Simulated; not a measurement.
CdBr2

Input file:

```
crystal:
  lattice:
    - [4.0074688688, 0.0, 0.0]
    - [-2.0037344344, 3.4705698453, 0.0]
    - [0.0, 0.0, 13.2287489016]
  atoms:
    - { symbol: Cd, position: [0.3333333333, 0.6666666667, 0.3749922314] }
    - { symbol: Cd, position: [0.6666666667, 0.3333333333, 0.8749922314] }
    - { symbol: Br, position: [0.3333333333, 0.6666666667, -0.006325365] }
    - { symbol: Br, position: [0.6666666667, 0.3333333333, 0.493674635] }
    - { symbol: Br, position: [0.0, 0.0, 0.2563331336] }
    - { symbol: Br, position: [0.0, 0.0, 0.7563331336] }
basis:
  ecutwfc: 420
kpoints:
  mp_grid: { grid: [6, 6, 2] }
hamiltonian:
  xc: pbesol
scf:
  occupations: { method: gaussian, width: 0.02 }
output:
  forces: true
  stress: true
  eigenvalues: true
  write_density: true
  write_potential: true
  elf: true
  volumetric_format: npy
relax:
  adjacent_minimum: "off"
  f_tol: 0.01
  max_steps: 30
  cell: { stress_tol: 0.1, fix: [volume] }
```

Command:

```sh
dft run input.yaml --threads 1 --pin off --max-ram 2560MiB --backend cpu --events-out ev --progress --plain --runs-dir out
```

Below, planes, directions and counts refer to the conventional cell (a = 3.98 Å, b = 3.98 Å, c = 13.41 Å, α = 90.00°, β = 90.00°, γ = 120.00°).

The fields are those of the run's last geometry, not of the input's.

Space group P6₃mc; changed on purpose from its base cell (volume × 1.03, shape and atoms relaxed).

All numbers below come from an electronic-structure code, DFT PBEsol, scalar-relativistic, plane waves, PAW.

**What will maps of the valence pseudo-density and electron localisation function show?**

Cd–Br (2.77 Å): the density is about 0.29 e/Å³ at the midpoint; the ELF is about 0.30 at the midpoint and 0.15 at its lowest between the atoms (no localised pair shows between them).

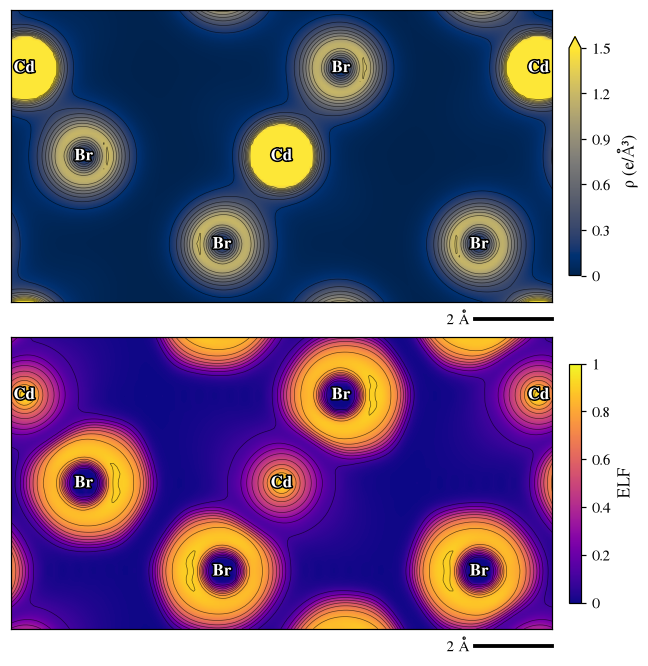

Computed valence pseudo-density and electron localisation function on the (110) plane of the conventional cell, in this order. 

Core electrons are frozen (PAW), and the valence fields are smoothed inside the atomic spheres.

Time and hardware: the PBEsol fixed-volume relaxation behind this (6 atoms in its input) took 51 s of wall time on one thread of Arm Neoverse V1, with a peak memory of 0.41 GiB. The host was shared, so the time is rough. The program was a development build.
